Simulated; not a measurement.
Input of the run:

```yaml
crystal:
  lattice:
    - [-2.0303375, 2.0303375, 2.851094]
    - [2.0303375, -2.0303375, 2.851094]
    - [2.0303375, 2.0303375, -2.851094]
  atoms:
    - { symbol: Cu, position: [0.5, 0.5, 0.0] }
    - { symbol: Al, position: [0.25, 0.75, 0.5] }
    - { symbol: Al, position: [0.75, 0.25, 0.5] }
kpoints:
  mp_grid: { grid: [9, 9, 9] }
  band_path:
    path:
      - [0.0, 0.0, 0.0]
      - [0.0, 0.0, 0.5]
      - [-0.2535615536, 0.2535615536, 0.5]
      - [-0.3767807768, 0.3767807768, 0.3767807768]
      - [0.0, 0.0, 0.0]
      - [0.5, 0.5, -0.5]
      - [0.3767807768, 0.6232192232, -0.3767807768]
      - [0.0, 0.5, 0.0]
    npoints: 8
scf:
  occupations: { method: fermi_dirac, width: 0.05 }
hamiltonian:
  xc: pbesol
  pseudopotentials: { kind: all_electron, lapw: { basis_error: 0.002 } }
output:
  forces: true
  stress: true
  eigenvalues: true
```

System: CuAl2, space group I4/mmm (No. 139), 3 atoms in the primitive cell.

Level of theory: PBEsol, all-electron LAPW, no spin polarisation, no spin-orbit coupling, 9×9×9 k mesh, Fermi-Dirac smearing of 0.05 eV.

What does the calculation give for the electronic structure? The path is Γ–X–Y–Σ–Γ–Z–Σ1–N.

A metal: 3 bands cross the Fermi level along this path. Bands cross the Fermi level on Γ–X, Σ–Γ, Γ–Z and Σ1–N, and not on X–Y, Y–Σ and Z–Σ1. At Σ1 the nearest levels lie 1.36 eV below and 1.21 eV above the Fermi level.

The k mesh is thin for a metal, so its Fermi level is uncertain. The cell comes from a database of computed structures, and whether it is the stable form of this composition wasn't checked. Bands are joined in order of energy, so crossings between the computed points show as kinks or gaps. In reduced coordinates of the cell that was run, X is (0, 0, 0.5), Y is (−0.254, 0.254, 0.5), Σ is (−0.377, 0.377, 0.377), Z is (0.5, 0.5, −0.5), Σ1 is (0.377, 0.623, −0.377) and N is (0, 0.5, 0).

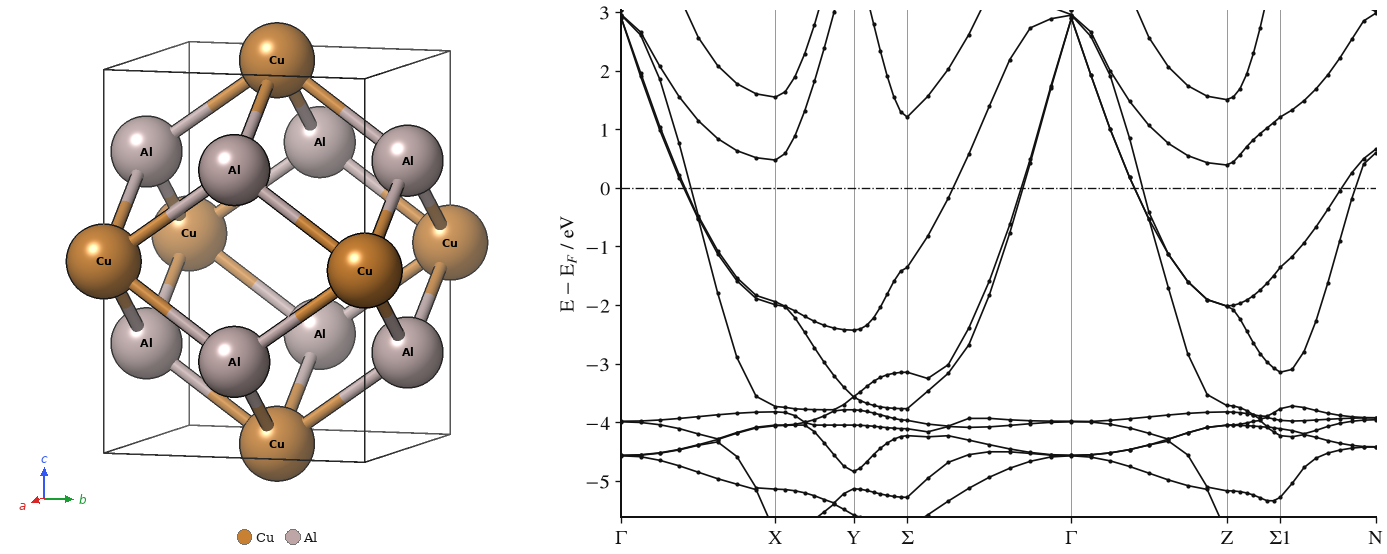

Band structure, beside the structure. Energies are counted from the Fermi level. The path runs straight from each named point to the next.

The PBEsol band structure behind this (3 atoms in its input) took 13 s of wall time on 2 threads of Arm Neoverse V2, with a peak memory of 0.41 GiB. Command: `dft run input.yaml --threads 2 --pin off --max-ram 8192MiB --backend cpu --events-out ev --progress --plain --runs-dir out`. The host was shared, and the program was a development build.
